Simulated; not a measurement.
# Geometry relaxation of Co (part 1 of 3)

Co (P6₃/mmc, 4 atoms in the cell), computed with DFT PBE, scalar-relativistic, plane waves, PAW, spin-polarised.

The structure derives from a Materials Project entry. Figures and captions count atoms from 1; the log counts them from 0 in places.

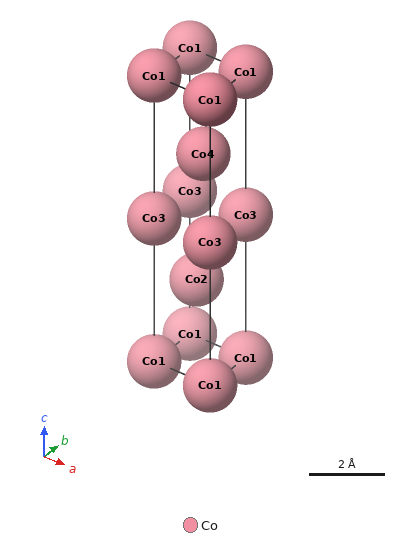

Figure 1. The input geometry (spheres-only view of the cell of the calculation, seen slightly off an axis; atoms are numbered from 1 in the order of the input).

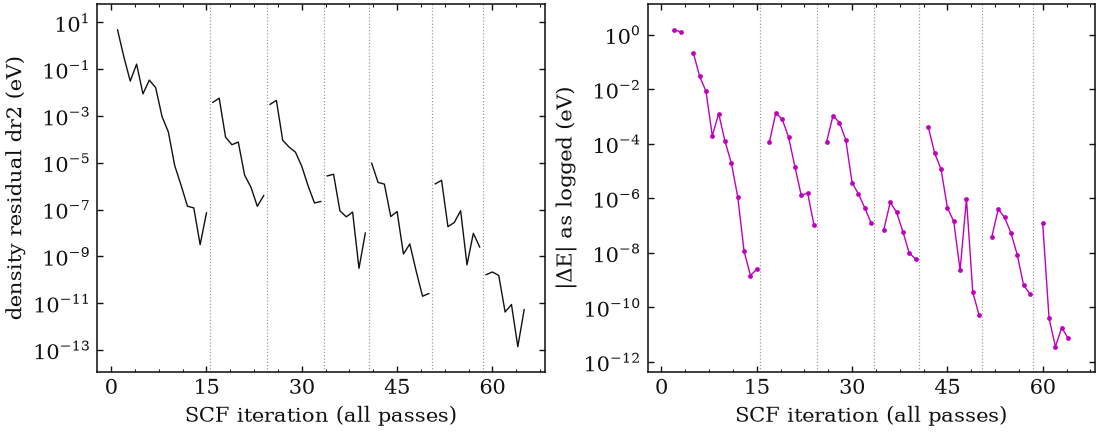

Figure 2. Convergence of the self-consistent field: density residual dr2 and size of the energy change against the SCF iteration. The dotted lines part the SCF passes of the relaxation: geometry steps, rejected trials and re-solves on a re-selected basis. The 7 passes take 7 to 15 iterations each, 65 in all.

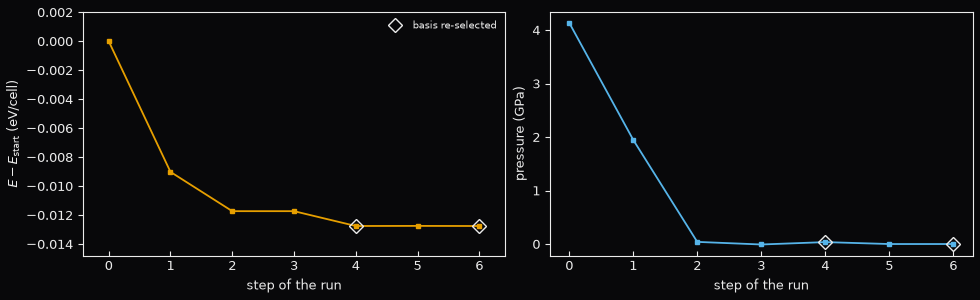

Figure 3. Progress of the relaxation, step by step (the first geometry is step 0 here and step 1 in the log).

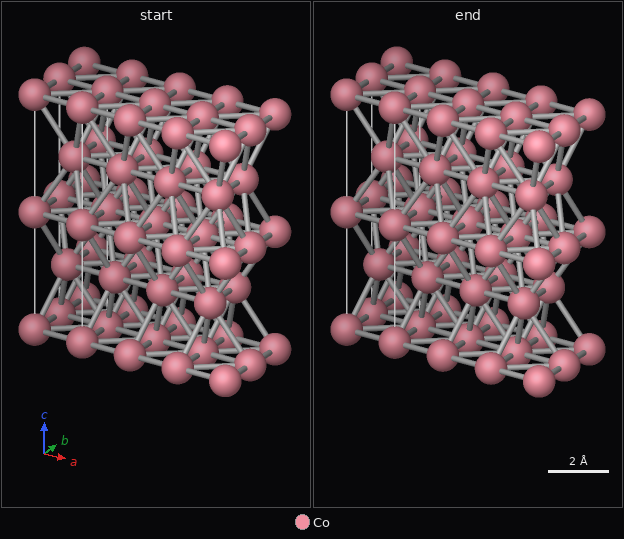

Figure 4. Before (left) and after (right) the relaxation, at one scale (ball-and-stick view of the cell of the calculation, repeated 4 × 2 × 1, seen slightly off an axis). No atom moves by more than 0.005 Å relative to the cell. The volume changes by +1.9 %, with a = b 2.471 → 2.494 Å (+1.0 %), c stays at 8.088 Å. Distances before and after: Co1–Co1 2.471 → 2.494 Å, Co1–Co2 2.475 → 2.482 Å. The space group stays P6_3/mmc (No. 194). After 4 geometry steps the energy has fallen by 12.7 meV per cell of the calculation. All forces vanish by symmetry, so only the cell relaxes. Pressure: 4.14 GPa at the start and 0.00 GPa at the end. The energy change given includes the shifts at the re-selections in mid-walk, which come without any move. A last SCF at the same geometry on a re-selected plane-wave basis shifts the energy by next to nothing (0.0 meV per cell of the calculation). (Atoms are counted from 1 in the order of the input.)

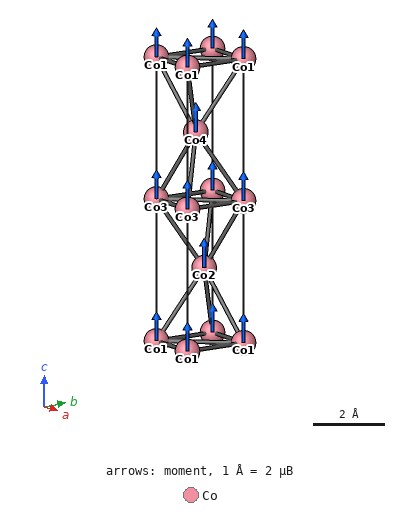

Figure 5. Magnetic moments of the sites as blue arrows (ball-and-stick view of the cell of the calculation, seen slightly off an axis; atoms are numbered from 1 in the order of the input); small moments hardly show. The run is collinear, so the axis drawn is arbitrary. Site moments: Co2, Co4 (1.73 μB); Co1, Co3 (1.71 μB). They are counted near the atoms and needn't add up to the moment of the cell.

The input that produced these results follows, with the program's output.

**The input**
```yaml
crystal:
  lattice:
    - [2.4705617809, 0.0, 0.0]
    - [-1.2352808905, 2.1395692639, 0.0]
    - [0.0, 0.0, 8.0882338]
  atoms:
    - { symbol: Co, position: [0.0, 0.0, 0.0], spin: 1.83 }
    - { symbol: Co, position: [0.33333333, 0.66666667, 0.25], spin: 1.87 }
    - { symbol: Co, position: [0.0, 0.0, 0.5], spin: 1.83 }
    - { symbol: Co, position: [0.66666667, 0.33333333, 0.75], spin: 1.87 }
basis:
  ecutwfc: 420
kpoints:
  mp_grid: { grid: [21, 21, 6] }
hamiltonian:
  xc: pbe
scf:
  occupations: { method: gaussian, width: 0.1 }
output:
  forces: true
  stress: true
  eigenvalues: true
  populations: true
magnetization:
  spin_polarized: true
relax:
  adjacent_minimum: "off"
  f_tol: 0.005
  max_steps: 80
  cell: { stress_tol: 0.05 }
```

Launched with:
```bash
dft run input.yaml --threads 1 --pin off --max-ram 2560MiB --backend cpu --events-out ev --progress --plain --runs-dir out
```

**The program's output**
```
Engine: dft, x86_64-unknown-linux-gnu
Pseudopotentials: kind: paw
Pseudopotential: Co, paw, valence charge 17, recommended cutoff 420 eV (normal), Co.paw
Functional definition: PBE
  parameter kappa = 0.804
  parameter beta = 0.06672455060314922
  exchange = pbe_x(kappa = kappa, mu = beta*pi^2/3)
  correlation = pbe_c(beta = beta)
Crystal: 4 atoms, lattice volume = 42.754 Å³
Basis set: ecut = 420 eV, 813 PW (Γ), exchange–correlation on 36×36×120 points (8 copies of the dense FFT grid, shifted against one another)
Bands: 46, of which v1, the nominal top of the filled ones, is band 34 counted from 1 (33 counted from 0)
Symmetry: 24 space group operations
Space group: P63/mmc (ITA 194), of the structure as read, at distance tolerance 3.5e-5 Å
Magnetic group: BNS 194.263 (UNI 1493), of the structure as read, at distance tolerance 3.5e-5 Å
k-points: 192 of 2646
Non-local potential: Co, projectors of the file, l = 0: 3, l = 1: 2, l = 2: 3, l = 3: 1
PAW form: soft (Blöchl's): semilocal exchange-correlation on the pseudo side does not see the compensation charge
PAW one-centre angular grid: Co, 590 points (default); XC on 64 Gauss nodes
Initial density: superposition of atomic densities (chi_scale 0.1, normalization cell)
Starting moments: Σ|m| = 7.4 μB on 4 of 4 sites
Initial wavefunctions: pseudopotential atomic-orbital guess
Functional: x = pbe(κ = 0.804, μ = 0.2195149727645171), c = pbe(β = 0.06672455060314922)
SCF iter   1: F=—  HF=-20503.317985 eV  |F-HF|=—  |Δ(HF+E_count)|=         —  Δρ=1.00e-1 (↑4.02e-2 ↓1.00e-1)  dr2=4.83e0  dr2_m=3.82e-1  M=6.937 μB ∫|m|=7.205 μB  β_m=0.30  ethr=3.10e-3  ⟨swp⟩=5.6  Hψ=57149  notcnv=0  defer=334
Mixer restart at iter 1: flushing history
preconditioner: auto → Kerker (q_TF=auto, 2.948 Å⁻¹)  [metal: Δε(μ)=0.001 eV  Ē_g=9.227 eV  σ=0.100 eV  W_gap=0.01  n_scr=12 (ndim 8)  ℏωp=34.1 eV  f_vac=0.000  D(μ)=3.02/eV (n_scr^D=38)]
spin=Collinear: Kerker preconditioning applied to the charge; magnetization (m = ρ↑ − ρ↓) channel mixes plain (no charge-response kernel on spin).
SCF iter   2: F=—  HF=-20501.827500 eV  |F-HF|=—  |Δ(HF+E_count)|=    1.49e0  Δρ=4.16e-2 (↑1.63e-2 ↓4.16e-2)  dr2=3.29e-1  dr2_m=2.93e-1  M=6.945 μB ∫|m|=7.290 μB  β_m=0.36  ethr=3.10e-3  ⟨swp⟩=2.3  Hψ=28791  notcnv=0  defer=1690
SCF iter   3: F=—  HF=-20503.088566 eV  |F-HF|=—  |Δ(HF+E_count)|=    1.26e0  Δρ=2.22e-2 (↑2.22e-2 ↓1.18e-2)  dr2=3.11e-2  dr2_m=9.86e-2  M=6.856 μB ∫|m|=7.303 μB  β_m=0.59  ethr=4.83e-4  ⟨swp⟩=2.1  Hψ=21541  notcnv=0  defer=1690
SCF iter   4: F=—  HF=-20504.328045 eV  |F-HF|=—  |Δ(HF+E_count)|=         —  Δρ=1.39e-2 (↑1.39e-2 ↓1.31e-2)  dr2=1.65e-1  dr2_m=3.58e-3  M=6.642 μB ∫|m|=7.192 μB  β_m=0.59  ethr=4.57e-5  ⟨swp⟩=2.0  Hψ=33794  notcnv=0  defer=1698
Mixer restart at iter 4: flushing history
SCF iter   5: F=—  HF=-20504.545359 eV  |F-HF|=—  |Δ(HF+E_count)|=   2.17e-1  Δρ=4.42e-3 (↑3.86e-3 ↓4.42e-3)  dr2=8.84e-3  dr2_m=3.86e-3  M=6.565 μB ∫|m|=7.145 μB  β_m=0.63  ethr=4.57e-5  ⟨swp⟩=2.0  Hψ=34184  notcnv=0  defer=1696
SCF iter   6: F=—  HF=-20504.575168 eV  |F-HF|=—  |Δ(HF+E_count)|=   2.98e-2  Δρ=6.57e-3 (↑4.23e-3 ↓6.57e-3)  dr2=3.42e-2  dr2_m=1.10e-3  M=6.538 μB ∫|m|=7.133 μB  β_m=0.74  ethr=1.30e-5  ⟨swp⟩=2.2  Hψ=31338  notcnv=0  defer=1702
SCF iter   7: F=—  HF=-20504.583543 eV  |F-HF|=—  |Δ(HF+E_count)|=   8.37e-3  Δρ=4.68e-3 (↑4.68e-3 ↓4.56e-3)  dr2=1.63e-2  dr2_m=3.27e-5  M=6.487 μB ∫|m|=7.103 μB  β_m=0.84  ethr=1.30e-5  ⟨swp⟩=2.0  Hψ=33584  notcnv=0  defer=1718
SCF iter   8: F=—  HF=-20504.583737 eV  |F-HF|=—  |Δ(HF+E_count)|=   1.94e-4  Δρ=1.51e-3 (↑1.51e-3 ↓1.00e-3)  dr2=9.46e-4  dr2_m=4.18e-5  M=6.495 μB ∫|m|=7.111 μB  β_m=0.92  ethr=1.30e-5  ⟨swp⟩=2.0  Hψ=26824  notcnv=0  defer=1694
SCF iter   9: F=—  HF=-20504.585007 eV  |F-HF|=—  |Δ(HF+E_count)|=   1.27e-3  Δρ=5.15e-4 (↑5.15e-4 ↓5.03e-4)  dr2=2.05e-4  dr2_m=7.02e-6  M=6.501 μB ∫|m|=7.115 μB  β_m=0.64  ethr=1.39e-6  ⟨swp⟩=2.0  Hψ=30846  notcnv=0  defer=1696
SCF iter  10: F=—  HF=-20504.585128 eV  |F-HF|=—  |Δ(HF+E_count)|=   1.21e-4  Δρ=1.12e-4 (↑1.12e-4 ↓8.86e-5)  dr2=7.49e-6  dr2_m=3.65e-7  M=6.503 μB ∫|m|=7.116 μB  β_m=0.79  ethr=3.02e-7  ⟨swp⟩=2.0  Hψ=23959  notcnv=0  defer=1703
SCF iter  11: F=—  HF=-20504.585147 eV  |F-HF|=—  |Δ(HF+E_count)|=   1.92e-5  Δρ=3.78e-5 (↑2.91e-5 ↓3.78e-5)  dr2=1.09e-6  dr2_m=3.94e-8  M=6.504 μB ∫|m|=7.117 μB  β_m=0.89  ethr=1.10e-8  ⟨swp⟩=2.0  Hψ=30433  notcnv=0  defer=1704
SCF iter  12: F=—  HF=-20504.585148 eV  |F-HF|=—  |Δ(HF+E_count)|=   1.13e-6  Δρ=1.97e-5 (↑5.45e-6 ↓1.97e-5)  dr2=1.39e-7  dr2_m=2.96e-8  M=6.504 μB ∫|m|=7.117 μB  β_m=0.82  ethr=1.61e-9  ⟨swp⟩=2.0  Hψ=27222  notcnv=0  defer=1704
SCF iter  13: F=—  HF=-20504.585148 eV  |F-HF|=—  |Δ(HF+E_count)|=   1.15e-8  Δρ=1.56e-5 (↑3.67e-6 ↓1.56e-5)  dr2=1.17e-7  dr2_m=1.53e-8  M=6.504 μB ∫|m|=7.117 μB  β_m=0.91  ethr=2.04e-10  ⟨swp⟩=1.0  Hψ=17672  notcnv=0  defer=1704
SCF iter  14: F=—  HF=-20504.585148 eV  |F-HF|=—  |Δ(HF+E_count)|=   1.47e-9  Δρ=1.49e-6 (↑7.46e-7 ↓1.49e-6)  dr2=3.14e-9  dr2_m=7.48e-11  M=6.504 μB ∫|m|=7.117 μB  β_m=0.95  ethr=1.71e-10  ⟨swp⟩=1.7  Hψ=20403  notcnv=0  defer=1704
SCF iter  15: F=-20504.585148 eV  HF=-20504.585148 eV  |F-HF|=6.44e-8  |Δ(HF+E_count)|=   2.52e-9  Δρ=1.12e-5 (↑2.36e-6 ↓1.12e-5)  dr2=7.22e-8  dr2_m=7.76e-9  M=6.504 μB ∫|m|=7.117 μB  ethr=4.62e-12  ⟨swp⟩=6.3  Hψ=63519  notcnv=0
SCF 1 converged in 15 iterations: F = -20504.585148 eV  dr2 = 7.22e-8
  greatest PAW one-centre occupation: 1.001 electrons in one spin orbital (limit 2), on the Co atom at site 0 (counted from 0), in its partial waves of l = 1
relax step   1: F+E_penalty+E_count = -20504.58514805 eV  Δ(F+E_penalty+E_count) = +0.000e0 eV  max|allowed force component| = 3.354e-17 eV/Å  Δτ_max = 0.0000 Å  P = +4.137 GPa  Ω = 42.754 Å³  (15 SCF iters, dr2 threshold 1.00e-7 eV, accepted)
Crystal: 4 atoms, lattice volume = 43.172 Å³
Initial density: handed on by an earlier stage of this run
Starting moments: Σ|m| = 7.4 μB on 4 of 4 sites; this step starts from the density that it was given
Initial wavefunctions: those handed on with the density
iter 1 solved again at ethr=5.62e-6 eV; its pass at ethr=3.10e-3 eV (dr2=3.82e-3 eV) is discarded
```

A run of the PBE cell relaxation behind this (4 atoms in its input) took 5.8 min of wall time on one thread of Arm Neoverse V2. The host was shared with other jobs. The program was a development build.
